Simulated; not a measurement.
Read the following structure.

```
C O
1.0
     5.95264    0.00000    0.00000
     0.00000    5.95264    0.00000
     0.00000    0.00000   12.90529
C O
8 8
Direct
  0.03535 0.03535 0.86838
  0.03535 0.03535 0.32964
  0.96465 0.53535 0.67036
  0.96465 0.53535 0.13162
  0.46465 0.96465 0.63775
  0.46465 0.96465 0.09901
  0.53535 0.46465 0.36225
  0.53535 0.46465 0.90099
  0.92549 0.92549 0.38031
  0.92549 0.92549 0.91905
  0.07451 0.42549 0.61969
  0.07451 0.42549 0.08095
  0.57451 0.07451 0.68843
  0.57451 0.07451 0.14968
  0.42549 0.57451 0.85032
  0.42549 0.57451 0.31157
```

> What does this file describe?

Formula: CO. Space group P2_1 (No. 4), lattice primitive monoclinic. The cell holds 16 atoms (8 C, 8 O), Z = 8. C bonds to one O at 1.13 Å. The O atoms are each bonded to one C at 1.13 Å. The bonds build separate CO groups.

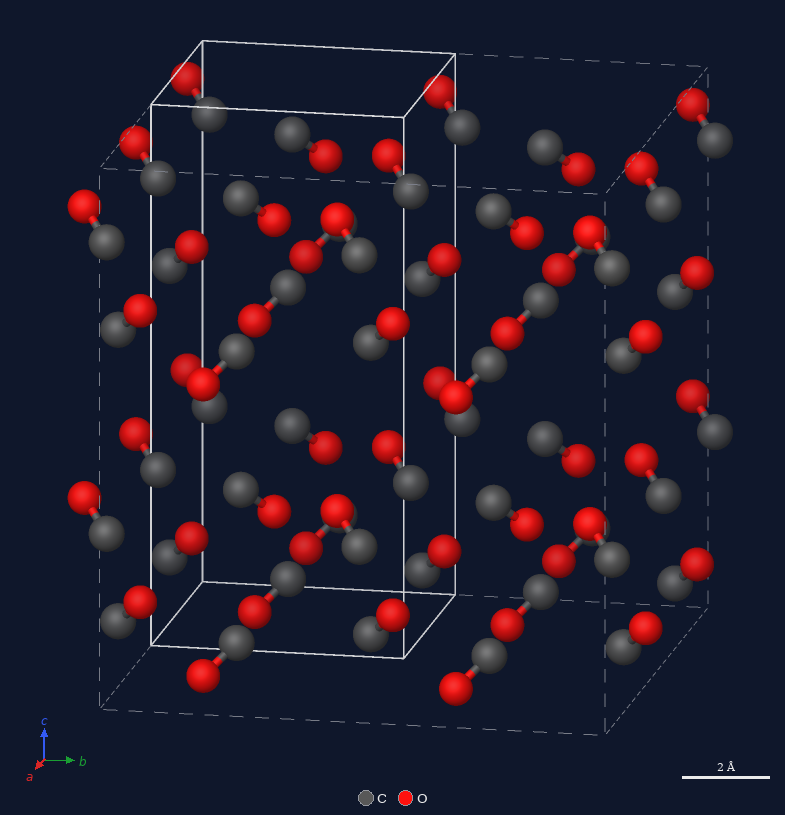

The figure gives a ball-and-stick picture of the atoms, viewed slightly off an axis. One conventional unit cell is drawn solid; the view covers 2×2×1 cells. Finite groups of bonded atoms are drawn whole.

It goes back to a structure as deposited in the Crystallography Open Database. The crystal was then opened or pressed together across a cut. The program was used for an electronic-structure calculation on it.

The PBEsol single point behind this (16 atoms in its input) took 13 s (wall time) on 2 threads of Arm Neoverse V2, with a peak memory of 0.76 GiB. Launch command: `dft run input.yaml --threads 2 --pin off --max-ram 5120MiB --backend cpu --events-out ev --progress --plain --runs-dir out`. The host was shared, so the time is rough. The program was a development build.
